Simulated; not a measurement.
## Two runs on Zr3O

System: Zr3O (P6₃22, 8 atoms in the cell).
Method of run 1: DFT PBE, scalar-relativistic, plane waves, PAW, PAW set soft_1, no spin polarisation.

The structure derives from an entry of the Crystallography Open Database. Text and figures count atoms from 1; the logs count them from 0 in places.

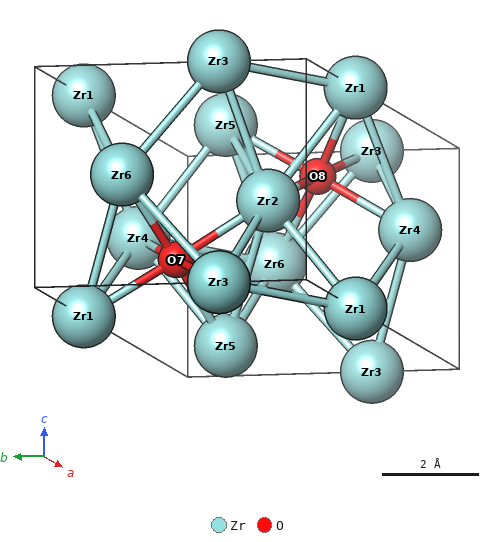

The structure (ball-and-stick view of the cell of the calculation, seen at an oblique angle; atoms are numbered from 1 in the order of the input).

### The input, run 1
```yaml
crystal:
  lattice:
    - [5.7358320548, 0.0, 0.0]
    - [-2.8679160274, 4.9673762713, 0.0]
    - [0.0, 0.0, 5.0641661211]
  atoms:
    - { symbol: Zr, position: [0.3217538808, 0.0, 0.0] }
    - { symbol: Zr, position: [0.3217538808, 0.3217538808, 0.5] }
    - { symbol: Zr, position: [0.0, 0.3217538808, 0.0] }
    - { symbol: Zr, position: [0.6782461192, 0.0, 0.5] }
    - { symbol: Zr, position: [0.6782461192, 0.6782461192, 0.0] }
    - { symbol: Zr, position: [0.0, 0.6782461192, 0.5] }
    - { symbol: O, position: [0.3333333333, 0.6666666667, 0.25] }
    - { symbol: O, position: [0.6666666667, 0.3333333333, 0.75] }
basis:
  ecutwfc: 520.0
kpoints:
  mp_grid: { grid: [9, 9, 8] }
hamiltonian:
  xc: pbe
  pseudopotentials: { kind: paw, paw: { folder: soft_1 } }
scf:
  occupations: { method: gaussian, width: 0.15 }
output:
  forces: true
  stress: true
  eigenvalues: true
  write_density: true
  write_potential: true
  elf: true
  volumetric_format: npy
```

Launched with:
```bash
dft run input.yaml --threads 4 --pin off --max-ram 8192MiB --backend cpu --events-out ev --progress --plain --runs-dir out
```

Hardware: 4 threads of Arm Neoverse V1, 24 GiB of memory available, shared host.

### Output, shortened to warnings, some set-up lines, iterations and results (run 1)
```
Basis set: ecut = 520 eV, 3943 PW (Γ), exchange–correlation on 90×90×80 points (8 copies of the dense FFT grid, shifted against one another)
Symmetry: 12 space group operations
k-points: 60 of 648 (time reversal used)
Initial density: superposition of atomic densities (chi_scale 0.1, normalization cell, long waves kept (reshape's long-wave potential 0.06 eV rms))
[...]
SCF iter   1: F=—  HF=-26253.786682 eV  |F-HF|=—  |Δ(HF+E_count)|=         —  Δρ=1.70e-1  dr2=6.15e1  ethr=3.10e-3  ⟨swp⟩=7.0  Hψ=12442  notcnv=0
SCF iter   2: F=—  HF=-26245.100333 eV  |F-HF|=—  |Δ(HF+E_count)|=    8.69e0  Δρ=6.98e-2  dr2=5.98e0  ethr=3.10e-3  ⟨swp⟩=4.6  Hψ=7684  notcnv=0  defer=75
SCF iter   3: F=—  HF=-26244.270687 eV  |F-HF|=—  |Δ(HF+E_count)|=   8.30e-1  Δρ=2.48e-2  dr2=2.22e0  ethr=3.10e-3  ⟨swp⟩=3.0  Hψ=5258  notcnv=0  defer=72
SCF iter   4: F=—  HF=-26243.763624 eV  |F-HF|=—  |Δ(HF+E_count)|=   5.07e-1  Δρ=9.47e-3  dr2=3.67e-1  ethr=2.64e-3  ⟨swp⟩=2.6  Hψ=4455  notcnv=0  defer=72
SCF iter   5: F=—  HF=-26243.677912 eV  |F-HF|=—  |Δ(HF+E_count)|=   8.57e-2  Δρ=3.16e-3  dr2=2.69e-2  ethr=4.36e-4  ⟨swp⟩=2.0  Hψ=4172  notcnv=0  defer=72
SCF iter   6: F=—  HF=-26243.672370 eV  |F-HF|=—  |Δ(HF+E_count)|=   5.54e-3  Δρ=4.34e-4  dr2=3.54e-4  ethr=3.21e-5  ⟨swp⟩=2.2  Hψ=4264  notcnv=0  defer=71
SCF iter   7: F=—  HF=-26243.672345 eV  |F-HF|=—  |Δ(HF+E_count)|=   2.43e-5  Δρ=8.16e-5  dr2=9.73e-6  ethr=4.21e-7  ⟨swp⟩=2.6  Hψ=5462  notcnv=0  defer=71
SCF iter   8: F=—  HF=-26243.672201 eV  |F-HF|=—  |Δ(HF+E_count)|=   1.44e-4  Δρ=1.44e-5  dr2=3.87e-7  ethr=1.16e-8  ⟨swp⟩=2.0  Hψ=4888  notcnv=0  defer=71
SCF iter   9: F=-26243.672201 eV  HF=-26243.672201 eV  |F-HF|=1.29e-8  |Δ(HF+E_count)|=   6.43e-8  Δρ=3.28e-6  dr2=2.15e-8  ethr=1.19e-10  ⟨swp⟩=18.7  Hψ=22985  notcnv=0
SCF 1 converged in 9 iterations: F = -26243.672201 eV  dr2 = 2.15e-8
SCF converged after 9 iterations
Free energy (F): -26243.672201 eV
Harris-Foulkes:  -26243.672201 eV  (|F-HF|=1.29e-8)
Internal energy: -26243.624178 eV  (E = F + TS)
E sigma→0 (E₀):  -26243.648189 eV
Entropy (-TS):   -0.048023 eV (-6.003 meV/atom)
Fermi energy:    14.589944 eV
--- Per-component energies (eV) ---
  E_band       = -509.111263
  E_kinetic    = 2234.276092
  E_local      = -4120.990046  (includes V_loc(G=0)·N_el)
  E_nonlocal   = 551.145130
  E_hartree    = 1379.705243
  E_xc         = -1073.359187
  E_vxc        = -1282.384591  (∫ρ·V_xc dr)
  E_paw        = -18107.447682  (= ΣΔE_a)
  E_vpaw       = -650.569605  (= ΣTr[D̂ρ^β])
  E_aug_tail   = 0.000347  (compensation charges beyond the density's cutoff)
  E_ewald      = -7106.954075
  E_smearing   = -0.048023  (= −TS)
  E_closure    = 0.000000  (closes the sum)
  Σ components = -26243.672201   (vs F -26243.672201, Δ=0.00e0)
--- Forces (eV/Å), atoms counted from 1 ---
  atom   1  Zr     1.53525111     0.00000000    -0.00000000
  atom   2  Zr     0.76762556     1.32956647     0.00000000
  atom   3  Zr    -0.76762556     1.32956647    -0.00000000
  atom   4  Zr    -1.53525111    -0.00000000    -0.00000000
  atom   5  Zr    -0.76762556    -1.32956647     0.00000000
  atom   6  Zr     0.76762556    -1.32956647    -0.00000000
  atom   7  O     -0.00000000     0.00000000     0.00000000
  atom   8  O      0.00000000    -0.00000000     0.00000000
  max |Σ_I F_I| component: 4.44e-16 eV/Å
--- Stress (GPa, compression-positive) ---
       -3.652531      -0.000000       0.000000
       -0.000000      -3.652531       0.000000
       -0.000000       0.000000       4.040667
  P = ⅓ Tr σ = -1.0881 GPa (-10.881 kbar)
```

The input of run 2 differs as follows (lines with − go, lines with + come):
```diff
-    - [5.7358320548, 0.0, 0.0]
-    - [-2.8679160274, 4.9673762713, 0.0]
-    - [0.0, 0.0, 5.0641661211]
+    - [5.4260781335, 0.0, 0.0]
+    - [-2.7130390668, 4.6991215066, 0.0]
+    - [0.0, 0.0, 5.6588568855]
-  ecutwfc: 520.0
+  ecutwfc: "700 eV"
-  write_density: true
-  write_potential: true
-  elf: true
-  volumetric_format: npy
```

How does run 2 compare with run 1?

With the same functional and potentials, run 2 lies 42.7 meV per atom higher (other lines of the input change too). The pressure goes from −1.09 to −0.82 GPa. The largest force goes from 1.535 to 1.478 eV/Å. The number of SCF iterations is the same. The plane waves at Γ go from 3943 to 6067.

### Output, shortened to warnings, some set-up lines, iterations and results (run 2)
```
Basis set: ecut = 700 eV, 6067 PW (Γ), exchange–correlation on 96×96×100 points (8 copies of the dense FFT grid, shifted against one another)
Symmetry: 12 space group operations
k-points: 60 of 648 (time reversal used)
Initial density: superposition of atomic densities (chi_scale 0.1, normalization cell, long waves kept (reshape's long-wave potential 0.04 eV rms))
[...]
SCF iter   1: F=—  HF=-26253.286060 eV  |F-HF|=—  |Δ(HF+E_count)|=         —  Δρ=1.72e-1  dr2=6.03e1  ethr=3.10e-3  ⟨swp⟩=6.9  Hψ=12434  notcnv=0
SCF iter   2: F=—  HF=-26244.609327 eV  |F-HF|=—  |Δ(HF+E_count)|=    8.68e0  Δρ=7.00e-2  dr2=5.50e0  ethr=3.10e-3  ⟨swp⟩=4.3  Hψ=7362  notcnv=0  defer=136
SCF iter   3: F=—  HF=-26243.821623 eV  |F-HF|=—  |Δ(HF+E_count)|=   7.88e-1  Δρ=2.43e-2  dr2=1.81e0  ethr=3.10e-3  ⟨swp⟩=3.1  Hψ=5244  notcnv=0  defer=135
SCF iter   4: F=—  HF=-26243.409130 eV  |F-HF|=—  |Δ(HF+E_count)|=   4.12e-1  Δρ=9.31e-3  dr2=3.08e-1  ethr=2.15e-3  ⟨swp⟩=2.3  Hψ=4913  notcnv=0  defer=135
SCF iter   5: F=—  HF=-26243.334060 eV  |F-HF|=—  |Δ(HF+E_count)|=   7.51e-2  Δρ=2.53e-3  dr2=1.72e-2  ethr=3.66e-4  ⟨swp⟩=2.0  Hψ=3996  notcnv=0  defer=135
SCF iter   6: F=—  HF=-26243.330445 eV  |F-HF|=—  |Δ(HF+E_count)|=   3.61e-3  Δρ=3.45e-4  dr2=2.49e-4  ethr=2.05e-5  ⟨swp⟩=2.0  Hψ=4298  notcnv=0  defer=135
SCF iter   7: F=—  HF=-26243.330414 eV  |F-HF|=—  |Δ(HF+E_count)|=   3.17e-5  Δρ=5.79e-5  dr2=4.41e-6  ethr=2.96e-7  ⟨swp⟩=2.7  Hψ=5396  notcnv=0  defer=135
SCF iter   8: F=—  HF=-26243.330412 eV  |F-HF|=—  |Δ(HF+E_count)|=   1.67e-6  Δρ=1.34e-5  dr2=2.07e-7  ethr=5.24e-9  ⟨swp⟩=2.0  Hψ=4839  notcnv=0  defer=135
SCF iter   9: F=-26243.330412 eV  HF=-26243.330412 eV  |F-HF|=2.81e-9  |Δ(HF+E_count)|=   2.56e-8  Δρ=2.61e-6  dr2=1.07e-8  ethr=1.19e-10  ⟨swp⟩=14.2  Hψ=16233  notcnv=0
SCF 1 converged in 9 iterations: F = -26243.330412 eV  dr2 = 1.07e-8
SCF converged after 9 iterations
Free energy (F): -26243.330412 eV
Harris-Foulkes:  -26243.330412 eV  (|F-HF|=2.81e-9)
Internal energy: -26243.276738 eV  (E = F + TS)
E sigma→0 (E₀):  -26243.303575 eV
Entropy (-TS):   -0.053674 eV (-6.709 meV/atom)
Fermi energy:    14.527280 eV
--- Per-component energies (eV) ---
  E_band       = -507.036196
  E_kinetic    = 2236.163321
  E_local      = -4142.472121  (includes V_loc(G=0)·N_el)
  E_nonlocal   = 552.269574
  E_hartree    = 1390.337854
  E_xc         = -1073.584000
  E_vxc        = -1282.735096  (∫ρ·V_xc dr)
  E_paw        = -18107.748826  (= ΣΔE_a)
  E_vpaw       = -650.940164  (= ΣTr[D̂ρ^β])
  E_aug_tail   = 0.000125  (compensation charges beyond the density's cutoff)
  E_ewald      = -7098.242665
  E_smearing   = -0.053674  (= −TS)
  E_closure    = -0.000000  (closes the sum)
  Σ components = -26243.330412   (vs F -26243.330412, Δ=0.00e0)
--- Forces (eV/Å), atoms counted from 1 ---
  atom   1  Zr     1.47818084     0.00000000    -0.00000000
  atom   2  Zr     0.73909042     1.28014216     0.00000000
  atom   3  Zr    -0.73909042     1.28014216    -0.00000000
  atom   4  Zr    -1.47818084    -0.00000000     0.00000000
  atom   5  Zr    -0.73909042    -1.28014216     0.00000000
  atom   6  Zr     0.73909042    -1.28014216    -0.00000000
  atom   7  O     -0.00000000    -0.00000000    -0.00000000
  atom   8  O      0.00000000     0.00000000    -0.00000000
  max |Σ_I F_I| component: 1.11e-16 eV/Å
--- Stress (GPa, compression-positive) ---
        3.345998       0.000000       0.000000
        0.000000       3.345998       0.000000
       -0.000000       0.000000      -9.153102
  P = ⅓ Tr σ = -0.8204 GPa (-8.204 kbar)
```

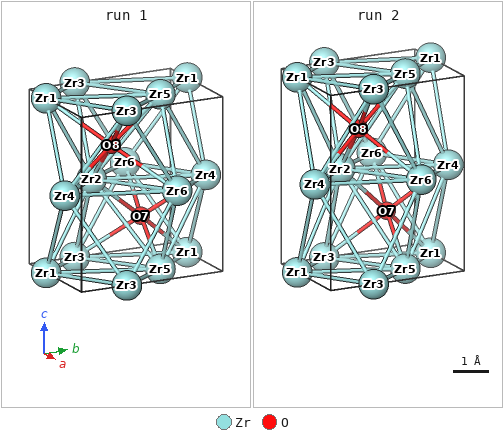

The two input geometries at one scale (ball-and-stick view of the cell of the calculation, seen slightly off an axis). No atom moves by more than 0.005 Å relative to the cell. The drawn cell changes at constant volume: a = b 5.736 → 5.426 Å (−5.4 %), c 5.064 → 5.659 Å (+11.7 %). Among the contacts that change: Zr1–Zr2 3.133 → 3.325 Å, Zr1–Zr3 3.371 → 3.189 Å, Zr1–Zr4 3.255 → 3.427 Å.

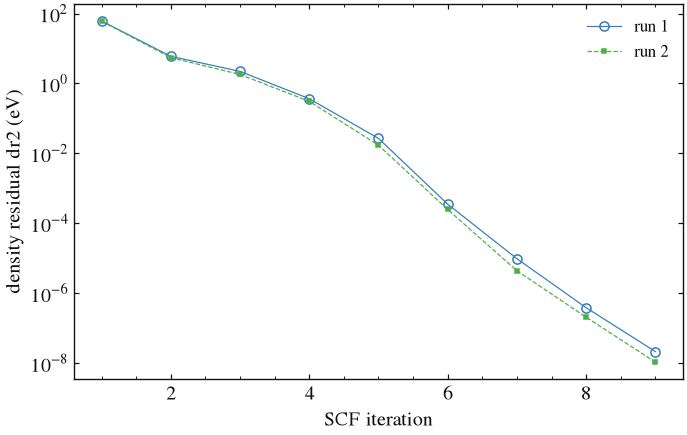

Convergence of the two runs: density residual dr2 against the SCF iteration. Run 1 takes 9 iterations in all, and run 2 takes 9.

### The two runs side by side

```tsv
quantity	run 1	run 2
outcome	converged	converged
free energy per atom (eV)	−3280.4590	−3280.4163
energy per atom, smearing taken to zero (eV)	−3280.4560	−3280.4129
gap on the mesh (eV)	0.00	0.00
pressure (GPa)	−1.09	−0.82
largest force (eV/Å)	1.535	1.478
SCF iterations	9	9
irreducible k-points	60	60
plane waves at Γ	3943	6067
wall time (shared host)	20 s	23 s
```
